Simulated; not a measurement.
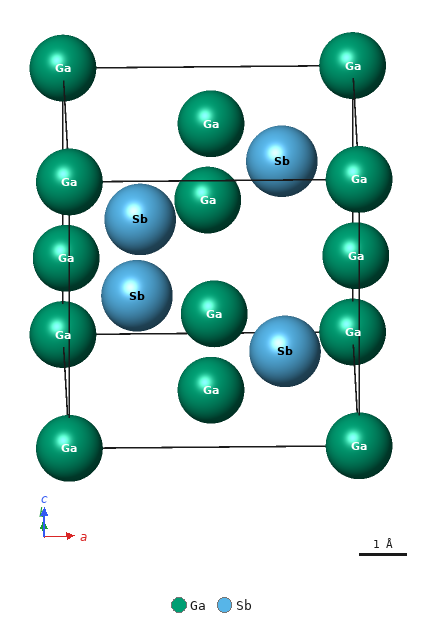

**Figure 1.** The input geometry (spheres-only view of the cell 4 times as large as that of the calculation, set on its symmetry axes, seen at an oblique angle).

Geometry relaxation, with input and output: GaSb

- system: GaSb (F-43m, 2 atoms in the cell)
- method: DFT PBE, scalar-relativistic, plane waves, PAW, no spin polarisation

The structure derives from an entry of the Crystallography Open Database.

### Output
```
Engine: dft, x86_64-unknown-linux-gnu
Pseudopotentials: kind: paw
Pseudopotential: Ga, paw, valence charge 13, recommended cutoff 420 eV (normal), Ga.paw
Pseudopotential: Sb, paw, valence charge 15, recommended cutoff 420 eV (normal), Sb.paw
Functional definition: PBE
  parameter kappa = 0.804
  parameter beta = 0.06672455060314922
  exchange = pbe_x(kappa = kappa, mu = beta*pi^2/3)
  correlation = pbe_c(beta = beta)
Crystal: 2 atoms, lattice volume = 59.982 Å³
Basis set: ecut = 420 eV, 1211 PW (Γ), exchange–correlation on 60×60×60 points (8 copies of the dense FFT grid, shifted against one another)
Bands: 18, of which v1, the nominal top of the filled ones, is band 14 counted from 1 (13 counted from 0)
Symmetry: 24 space group operations
Space group: F-43m (ITA 216), of the structure as read, at distance tolerance 3.9e-5 Å
k-points: 72 of 1728 (time reversal used)
Non-local potential: Ga, projectors of the file, l = 0: 2, l = 1: 2, l = 2: 3, l = 3: 1
Non-local potential: Sb, projectors of the file, l = 0: 2, l = 1: 2, l = 2: 2, l = 3: 2
PAW form: soft (Blöchl's): semilocal exchange-correlation on the pseudo side does not see the compensation charge
PAW one-centre angular grid: Ga, 590 points (default); XC on 64 Gauss nodes
PAW one-centre angular grid: Sb, 590 points (default); XC on 64 Gauss nodes
Initial density: superposition of atomic densities (neutral atoms: chi_scale 0, normalization atom), corrected by the library's trained network
Initial wavefunctions: pseudopotential atomic-orbital guess
Functional: x = pbe(κ = 0.804, μ = 0.2195149727645171), c = pbe(β = 0.06672455060314922)
SCF iter   1: F=—  HF=-10267.843819 eV  |F-HF|=—  |Δ(HF+E_count)|=         —  Δρ=1.41e-3  dr2=2.28e-3  ethr=1.77e-3  ⟨swp⟩=5.2  Hψ=6345  notcnv=0
preconditioner: auto → Kerker (q_TF=auto, 2.403 Å⁻¹)  [metal: Δε(μ)=0.306 eV  Ē_g=14.388 eV  σ=0.150 eV  W_gap=0.47  n_scr=14 (ndim 8)  ℏωp=20.3 eV  f_vac=0.105  D(μ)=0.08/eV (n_scr^D=0)]
SCF iter   2: F=—  HF=-10267.842483 eV  |F-HF|=—  |Δ(HF+E_count)|=   1.34e-3  Δρ=1.01e-3  dr2=1.25e-3  ethr=8.14e-6  ⟨swp⟩=2.0  Hψ=2242  notcnv=0
SCF iter   3: F=—  HF=-10267.842445 eV  |F-HF|=—  |Δ(HF+E_count)|=   3.75e-5  Δρ=6.52e-4  dr2=3.69e-4  ethr=4.45e-6  ⟨swp⟩=2.3  Hψ=1914  notcnv=0
SCF iter   4: F=—  HF=-10267.842369 eV  |F-HF|=—  |Δ(HF+E_count)|=   7.60e-5  Δρ=3.66e-4  dr2=6.92e-5  ethr=1.32e-6  ⟨swp⟩=2.0  Hψ=1947  notcnv=0
SCF iter   5: F=—  HF=-10267.842384 eV  |F-HF|=—  |Δ(HF+E_count)|=   1.50e-5  Δρ=1.28e-4  dr2=2.03e-5  ethr=2.47e-7  ⟨swp⟩=2.0  Hψ=2294  notcnv=0
SCF iter   6: F=—  HF=-10267.842408 eV  |F-HF|=—  |Δ(HF+E_count)|=   2.34e-5  Δρ=6.48e-5  dr2=2.30e-6  ethr=7.24e-8  ⟨swp⟩=2.0  Hψ=1976  notcnv=0
SCF iter   7: F=—  HF=-10267.842411 eV  |F-HF|=—  |Δ(HF+E_count)|=   2.86e-6  Δρ=2.99e-5  dr2=2.93e-7  ethr=8.21e-9  ⟨swp⟩=2.0  Hψ=1979  notcnv=0
SCF iter   8: F=-10267.842411 eV  HF=-10267.842411 eV  |F-HF|=1.25e-8  |Δ(HF+E_count)|=   2.92e-7  Δρ=5.72e-6  dr2=1.91e-8  ethr=3.57e-10  ⟨swp⟩=10.1  Hψ=9463  notcnv=0
SCF 1 converged in 8 iterations: F = -10267.842411 eV  dr2 = 1.91e-8
  greatest PAW one-centre occupation: 0.995 electrons in one spin orbital (limit 2), on the Sb atom at site 1 (counted from 0), in its partial waves of l = 2
relax step   1: F+E_penalty+E_count = -10267.84241097 eV  Δ(F+E_penalty+E_count) = +0.000e0 eV  max|allowed force component| = 1.527e-16 eV/Å  Δτ_max = 0.0000 Å  P = +0.038 GPa  Ω = 59.982 Å³  (8 SCF iters, dr2 threshold 1.00e-7 eV, accepted)
Crystal: 2 atoms, lattice volume = 60.050 Å³
Initial density: handed on by an earlier stage of this run
Initial wavefunctions: those handed on with the density
iter 1 solved again at ethr=6.95e-9 eV; its pass at ethr=3.10e-3 eV (dr2=1.94e-6 eV) is discarded
SCF iter   1: F=—  HF=-10267.842403 eV  |F-HF|=—  |Δ(HF+E_count)|=         —  Δρ=3.44e-5  dr2=8.38e-7  ethr=6.95e-9  ⟨swp⟩=2.6  Hψ=7619  notcnv=0
preconditioner: auto → Kerker (q_TF=auto, 2.403 Å⁻¹)  [metal: Δε(μ)=0.313 eV  Ē_g=14.369 eV  σ=0.150 eV  W_gap=0.48  n_scr=14 (ndim 8)  ℏωp=20.3 eV  f_vac=0.095  D(μ)=0.08/eV (n_scr^D=0)]
SCF iter   2: F=—  HF=-10267.842402 eV  |F-HF|=—  |Δ(HF+E_count)|=   1.82e-7  Δρ=2.31e-5  dr2=4.61e-7  ethr=2.99e-9  ⟨swp⟩=1.0  Hψ=1296  notcnv=0
SCF iter   3: F=—  HF=-10267.842402 eV  |F-HF|=—  |Δ(HF+E_count)|=   1.04e-7  Δρ=8.09e-6  dr2=6.25e-8  ethr=1.64e-9  ⟨swp⟩=2.3  Hψ=1926  notcnv=0
SCF iter   4: F=—  HF=-10267.842402 eV  |F-HF|=—  |Δ(HF+E_count)|=   3.43e-9  Δρ=4.74e-6  dr2=2.07e-8  ethr=2.23e-10  ⟨swp⟩=2.0  Hψ=1923  notcnv=0
SCF iter   5: F=-10267.842402 eV  HF=-10267.842402 eV  |F-HF|=2.43e-9  |Δ(HF+E_count)|=   2.45e-8  Δρ=1.44e-6  dr2=1.93e-9  ethr=1.28e-11  ⟨swp⟩=5.9  Hψ=7169  notcnv=0
SCF 2 converged in 5 iterations: F = -10267.842402 eV  dr2 = 1.93e-9
relax step   2: F+E_penalty+E_count = -10267.84240249 eV  Δ(F+E_penalty+E_count) = +8.482e-6 eV  max|allowed force component| = 4.452e-17 eV/Å  Δτ_max = 0.0000 Å  P = -0.012 GPa  Ω = 60.050 Å³  energy of the carried Pulay correction = -1.393e-5 eV  (5 SCF iters, dr2 threshold 3.57e-9 eV, accepted)
Crystal: 2 atoms, lattice volume = 60.033 Å³
iter 1 solved again at ethr=3.36e-10 eV; its pass at ethr=3.10e-3 eV (dr2=9.42e-8 eV) is discarded
SCF iter   1: F=—  HF=-10267.842407 eV  |F-HF|=—  |Δ(HF+E_count)|=         —  Δρ=8.75e-6  dr2=4.80e-8  ethr=3.36e-10  ⟨swp⟩=3.1  Hψ=7803  notcnv=0
preconditioner: auto → Kerker (q_TF=auto, 2.403 Å⁻¹)  [metal: Δε(μ)=0.314 eV  Ē_g=14.371 eV  σ=0.150 eV  W_gap=0.48  n_scr=14 (ndim 8)  ℏωp=20.3 eV  f_vac=0.095  D(μ)=0.08/eV (n_scr^D=0)]
SCF iter   2: F=—  HF=-10267.842407 eV  |F-HF|=—  |Δ(HF+E_count)|=   2.23e-7  Δρ=5.79e-6  dr2=2.39e-8  ethr=1.71e-10  ⟨swp⟩=1.0  Hψ=1296  notcnv=0
SCF iter   3: F=—  HF=-10267.842407 eV  |F-HF|=—  |Δ(HF+E_count)|=  8.69e-10  Δρ=1.38e-6  dr2=2.29e-9  ethr=8.53e-11  ⟨swp⟩=2.0  Hψ=1919  notcnv=0
SCF iter   4: F=—  HF=-10267.842407 eV  |F-HF|=—  |Δ(HF+E_count)|=  4.40e-10  Δρ=9.17e-7  dr2=7.37e-10  ethr=8.19e-12  ⟨swp⟩=2.0  Hψ=1921  notcnv=0
SCF iter   5: F=-10267.842407 eV  HF=-10267.842407 eV  |F-HF|=1.75e-10  |Δ(HF+E_count)|=  3.46e-10  Δρ=3.72e-7  dr2=1.42e-10  ethr=1.34e-12  ⟨swp⟩=6.9  Hψ=6444  notcnv=0
SCF 3 converged in 5 iterations: F = -10267.842407 eV  dr2 = 1.42e-10
relax step   3: F+E_penalty+E_count = -10267.84240653 eV  Δ(F+E_penalty+E_count) = -4.037e-6 eV  max|allowed force component| = 2.660e-17 eV/Å  Δτ_max = 0.0000 Å  P = +0.000 GPa  Ω = 60.033 Å³  energy of the carried Pulay correction = -1.052e-5 eV  (5 SCF iters, dr2 threshold 3.74e-10 eV, accepted)
Initial wavefunctions: pseudopotential atomic-orbital guess (no wavefunctions were taken with the density)
iter 1 solved again at ethr=2.74e-7 eV; its pass at ethr=3.10e-3 eV (dr2=7.68e-5 eV) is discarded
SCF iter   1: F=—  HF=-10267.842415 eV  |F-HF|=—  |Δ(HF+E_count)|=         —  Δρ=1.86e-6  dr2=1.88e-9  ethr=2.74e-7  ⟨swp⟩=3.0  Hψ=9560  notcnv=0
eigensolver tolerance schedule: the retry pair's looser diagonalisation over-reported the residual by 40914.24 of it (diagonalisation noise at an unbounded share of the residual, at the tolerance the schedule requests for it); recorded, not acted on — ethr = c·dr2/N_el stays at c = 1.0e-1
SCF iter   2: F=—  HF=-10267.842417 eV  |F-HF|=—  |Δ(HF+E_count)|=   1.90e-6  Δρ=1.34e-6  dr2=8.49e-10  ethr=6.70e-12  ⟨swp⟩=4.0  Hψ=3588  notcnv=0
SCF iter   3: F=—  HF=-10267.842417 eV  |F-HF|=—  |Δ(HF+E_count)|=  2.56e-10  Δρ=7.10e-7  dr2=2.75e-10  ethr=3.03e-12  ⟨swp⟩=2.0  Hψ=1658  notcnv=0
SCF iter   4: F=—  HF=-10267.842417 eV  |F-HF|=—  |Δ(HF+E_count)|=  4.91e-11  Δρ=2.02e-7  dr2=3.02e-11  ethr=9.80e-13 (applied; sched 1.00e-12)  ⟨swp⟩=2.5  Hψ=1775  notcnv=0
SCF iter   5: F=—  HF=-10267.842417 eV  |F-HF|=—  |Δ(HF+E_count)|=  2.55e-11  Δρ=1.18e-7  dr2=1.16e-11  ethr=1.08e-13 (applied; sched 1.00e-12)  ⟨swp⟩=2.0  Hψ=1970  notcnv=0
SCF iter   6: F=—  HF=-10267.842417 eV  |F-HF|=—  |Δ(HF+E_count)|=  7.28e-12  Δρ=3.62e-8  dr2=1.58e-12  ethr=4.15e-14 (applied; sched 1.00e-12)  ⟨swp⟩=2.0  Hψ=1608  notcnv=0
SCF iter   7: F=-10267.842417 eV  HF=-10267.842417 eV  |F-HF|=3.64e-12  |Δ(HF+E_count)|=  3.64e-12  Δρ=2.70e-8  dr2=4.54e-13  ethr=1.00e-12  ⟨swp⟩=5.2  Hψ=4574  notcnv=0
SCF 4 converged in 7 iterations: F = -10267.842417 eV  dr2 = 4.54e-13
relax step   4: F+E_penalty+E_count = -10267.84241652 eV  Δ(F+E_penalty+E_count) = -9.995e-6 eV  max|allowed force component| = 4.163e-17 eV/Å  Δτ_max = 0.0000 Å  P = -0.000 GPa  Ω = 60.033 Å³  stress off target by 4.75e-5 GPa  SCF on the basis re-selected at this cell (its energy is not comparable with the rows above)  (7 SCF iters)
```

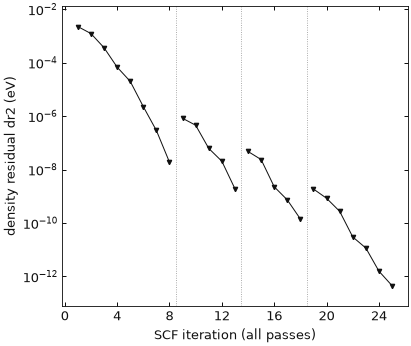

**Figure 2.** Convergence of the self-consistent field: density residual dr2 against the SCF iteration. The dotted lines part the SCF passes of the relaxation: geometry steps, rejected trials and re-solves on a re-selected basis. The passes take 8, 5, 5 and 7 iterations.

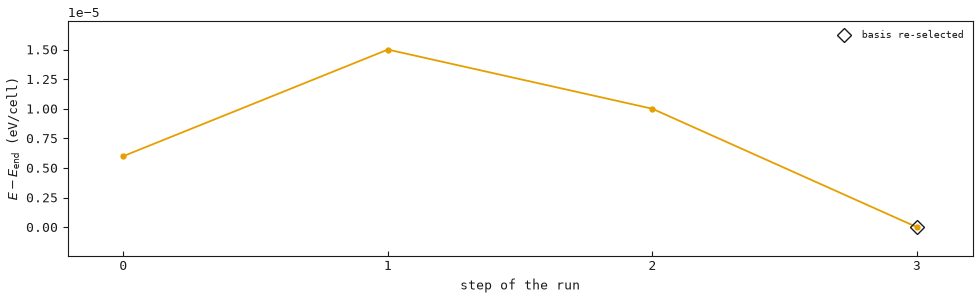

**Figure 3.** Progress of the relaxation, step by step (the first geometry is step 0 here and step 1 in the log). The energy rises by next to nothing (0.0 meV per cell of the calculation) in 2 geometry steps. All forces vanish by symmetry, so only the cell relaxes. Pressure: 0.04 GPa at the start and 0.00 GPa at the end. The atoms keep their places relative to the cell (all moves are under 0.005 Å). Cell: a = b = c 6.214 → 6.216 Å (0.0 %). Volume +0.1 %. The space group stays F-43m (No. 216). A last SCF at the same geometry on a re-selected plane-wave basis shifts the energy by next to nothing (0.0 meV per cell of the calculation).

```
basis re-selected at this cell: Δ(F+E_penalty+E_count) = -9.995e-6 eV, ΔP = -0.000 GPa vs the last step (what re-selecting the basis moved, of the pressure what is left beyond the Pulay correction that the steps carried, after the strain that the cell walked since its last selection, with what the two solves' SCF thresholds leave and, on support functions, any second-order correction that the steps lacked; it is no measure of the basis error at this ecutwfc). This SCF's stress stands 4.75e-5 GPa from its target on what of the cell is left free (relax.cell.stress_tol is 1.00e-2 GPa) and its largest allowed force component is 4.16e-17 eV/Å (relax.f_tol is 1.00e-3 eV/Å): within both
SCF converged after 7 iterations
Free energy (F): -10267.842417 eV
Harris-Foulkes:  -10267.842417 eV  (|F-HF|=3.64e-12)
Internal energy: -10267.834912 eV  (E = F + TS)
E sigma→0 (E₀):  -10267.838664 eV
Entropy (-TS):   -0.007504 eV (-3.752 meV/atom)
Fermi energy:    7.289533 eV
--- Per-component energies (eV) ---
  E_band       = -275.170039
  E_kinetic    = 321.964146
  E_local      = -3976.862073  (includes V_loc(G=0)·N_el)
  E_nonlocal   = 786.934381
  E_hartree    = 1826.349202
  E_xc         = -206.853912
  E_vxc        = -153.310180  (∫ρ·V_xc dr)
  E_paw        = -6564.612698  (= ΣΔE_a)
  E_vpaw       = -906.594595  (= ΣTr[D̂ρ^β])
  E_aug_tail   = -0.000121  (compensation charges beyond the density's cutoff)
  E_ewald      = -2454.753838
  E_smearing   = -0.007504  (= −TS)
  E_closure    = 0.000000  (closes the sum)
  Σ components = -10267.842417   (vs F -10267.842417, Δ=0.00e0)
--- Forces (eV/Å), atoms counted from 1 ---
  atom   1  Ga     0.00000000    -0.00000000    -0.00000000
  atom   2  Sb    -0.00000000    -0.00000000    -0.00000000
  max |Σ_I F_I| component: 4.74e-17 eV/Å
--- Stress (GPa, compression-positive) ---
       -0.000047      -0.000000      -0.000000
       -0.000000      -0.000047       0.000000
       -0.000000       0.000000      -0.000047
  P = ⅓ Tr σ = -0.0000 GPa (-0.000 kbar)
--- Band table (eV; the first three rows and the last of 72) ---
  k-point 0: bands = ["-21.5920", "-21.5920", "-21.5920", "-21.5762", "-21.5762", "-7.8077", "-7.8077", "-7.8077", "-7.7652", "-7.7652", "-4.0540", "6.8077", "7.1034", "7.1034", "7.1034", "9.9032", "9.9032", "9.9032"]
  k-point 1: bands = ["-21.5919", "-21.5918", "-21.5918", "-21.5762", "-21.5762", "-7.8093", "-7.8070", "-7.8070", "-7.7653", "-7.7653", "-3.9866", "5.7065", "6.9906", "6.9906", "7.8155", "10.0610", "10.0610", "10.1208"]
  k-point 2: bands = ["-21.5918", "-21.5914", "-21.5914", "-21.5761", "-21.5761", "-7.8137", "-7.8051", "-7.8051", "-7.7655", "-7.7655", "-3.7887", "4.3990", "6.7327", "6.7327", "7.9755", "10.4130", "10.4130", "10.9311"]
  k-point 71: bands = ["-21.5914", "-21.5901", "-21.5871", "-21.5766", "-21.5747", "-7.8411", "-7.7924", "-7.7880", "-7.7701", "-7.7656", "-1.7577", "0.6349", "3.9754", "4.1904", "10.6162", "11.4106", "11.4191", "11.8801"]
--- Relaxed structure (3 steps of the walk, 3 accepted, 1 SCFs on fresh bases) ---
  F+E_penalty+E_count = -10267.84241652 eV   max|allowed force component| = 4.163e-17 eV/Å   (the final SCF, on the basis selected at the relaxed cell)
  cell:  # Å, volume = 60.0332 Å³
    - [-1.6735112520541455e-33, 3.1078059738441843, 3.1078059738441843]
    - [3.1078059738441843, 8.007695610447476e-33, 3.1078059738441843]
    - [3.1078059738441843, 3.1078059738441843, 7.031613405395915e-33]
  atoms:
    - { symbol: Ga, position: [-1.2397677134826257e-33, 1.4515613645359077e-33, 1.0279740624293438e-33] }
    - { symbol: Sb, position: [0.25, 0.25, 0.25] }
```

### Trajectory as extended XYZ (Å, eV, eV/Å), 4 frames, from step=1 to step=4
```
2
Lattice="0.0000 3.1069 3.1069 3.1069 0.0000 3.1069 3.1069 3.1069 0.0000" Properties=species:S:1:pos:R:3:forces:R:3 step=1 energy=-10267.84241 pressure_GPa=0.04
Ga    0.0000    0.0000    0.0000    0.0000   0.0000   0.0000
Sb    1.5535    1.5535    1.5535    0.0000   0.0000   0.0000
2
Lattice="0.0000 3.1081 3.1081 3.1081 0.0000 3.1081 3.1081 3.1081 0.0000" Properties=species:S:1:pos:R:3:forces:R:3 step=2 energy=-10267.84240 pressure_GPa=-0.01
Ga    0.0000    0.0000    0.0000    0.0000   0.0000   0.0000
Sb    1.5540    1.5540    1.5540    0.0000   0.0000   0.0000
2
Lattice="0.0000 3.1078 3.1078 3.1078 0.0000 3.1078 3.1078 3.1078 0.0000" Properties=species:S:1:pos:R:3:forces:R:3 step=3 energy=-10267.84241 pressure_GPa=0.00
Ga    0.0000    0.0000    0.0000    0.0000   0.0000   0.0000
Sb    1.5539    1.5539    1.5539    0.0000   0.0000   0.0000
2
Lattice="0.0000 3.1078 3.1078 3.1078 0.0000 3.1078 3.1078 3.1078 0.0000" Properties=species:S:1:pos:R:3:forces:R:3 step=4 energy=-10267.84242 pressure_GPa=-0.00
Ga    0.0000    0.0000    0.0000    0.0000   0.0000   0.0000
Sb    1.5539    1.5539    1.5539    0.0000   0.0000   0.0000
```

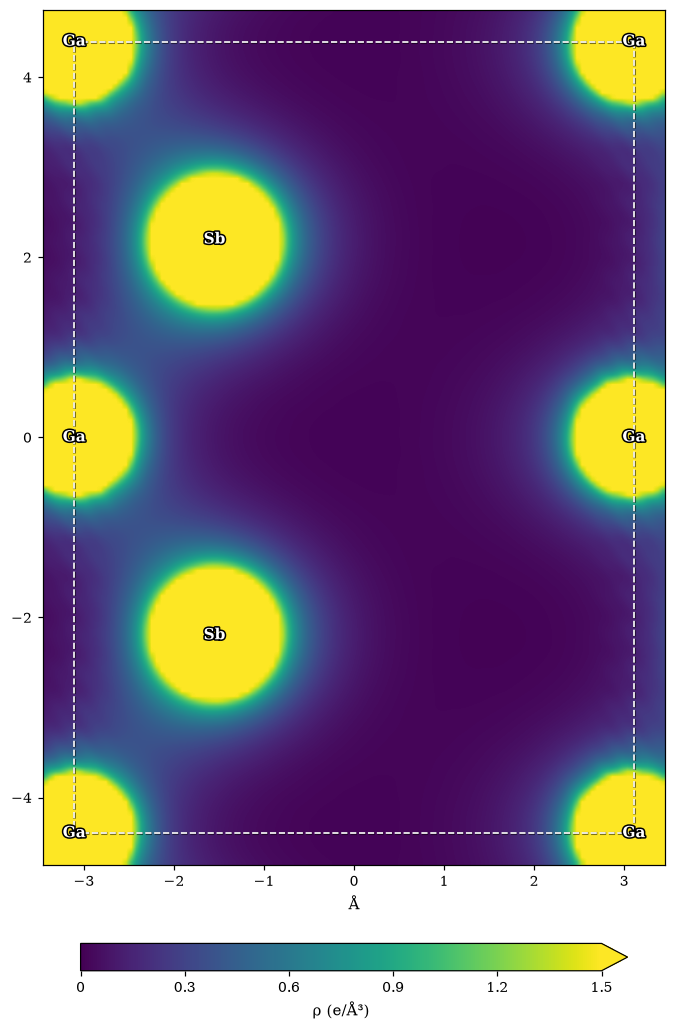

**Figure 4.** Valence charge density (pseudo) on the (011) plane of the conventional cell. The section cuts through Ga and Sb sites. Ga–Sb (2.69 Å): the density is about 0.39 e/Å³ at the midpoint. Away from the nuclei the density in this plane falls to 0.01 e/Å³ at its lowest. In a PAW calculation such maps are meaningful between the atoms, not at the nuclei.

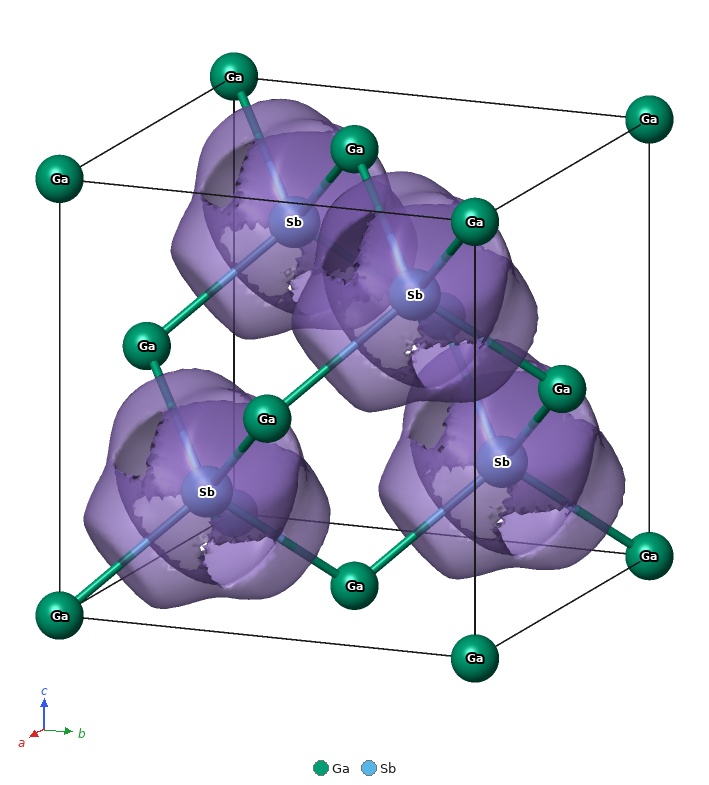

**Figure 5.** Isosurface of the electron localisation function at 0.5 (purple), seen slightly off an axis. Only the valence region is drawn (cores and ρ < 0.01 e/Å³ removed). Sticks mark near contacts. The outline is the cell set on symmetry axes. Along the contacts the grid gives the following. Ga–Sb (2.69 Å): the ELF peaks at about 0.70 between the atoms.

The run was set up as follows.

### The input
```yaml
crystal:
  lattice:
    - [0.0, 3.1069206327, 3.1069206327]
    - [3.1069206327, 0.0, 3.1069206327]
    - [3.1069206327, 3.1069206327, 0.0]
  atoms:
    - { symbol: Ga, position: [0.0, 0.0, 0.0] }
    - { symbol: Sb, position: [0.25, 0.25, 0.25] }
basis:
  ecutwfc: 420
kpoints:
  mp_grid: { grid: [12, 12, 12] }
hamiltonian:
  xc: pbe
scf:
  occupations: { method: fermi_dirac, width: 0.15 }
output:
  forces: true
  stress: true
  eigenvalues: true
  write_density: true
  write_potential: true
  elf: true
  volumetric_format: npy
relax:
  adjacent_minimum: "off"
  f_tol: 0.001
  max_steps: 60
  cell: { stress_tol: 0.01 }
```

Launch command:
```bash
dft run input.yaml --threads 1 --pin off --max-ram 2560MiB --backend cpu --events-out ev --progress --plain --runs-dir out
```

### Results in brief

| quantity | value |
| --- | --- |
| outcome | converged |
| space group (tolerance 0.01 Å) | F-43m (216) |
| electrons treated | 28 |
| free energy | −10267.8424 eV |
| Fermi energy | 7.290 eV |
| gap on the k-point mesh | none (metallic) |
| pressure | 0.00 GPa |
| final volume | 60.03 Å³ |
| largest force (length of the vector) at the end | under 0.001 eV/Å |
| final cell | a = 4.395 Å, b = 4.395 Å, c = 4.395 Å, α = 60.00°, β = 60.00°, γ = 60.00° |
| hardware | 1 thread of Intel Xeon (Granite Rapids), 128 GiB of memory available, shared host |
| wall time | 34 s |
| peak memory | 0.56 GiB |

### Notes

Results are sensitive to the k-point mesh.
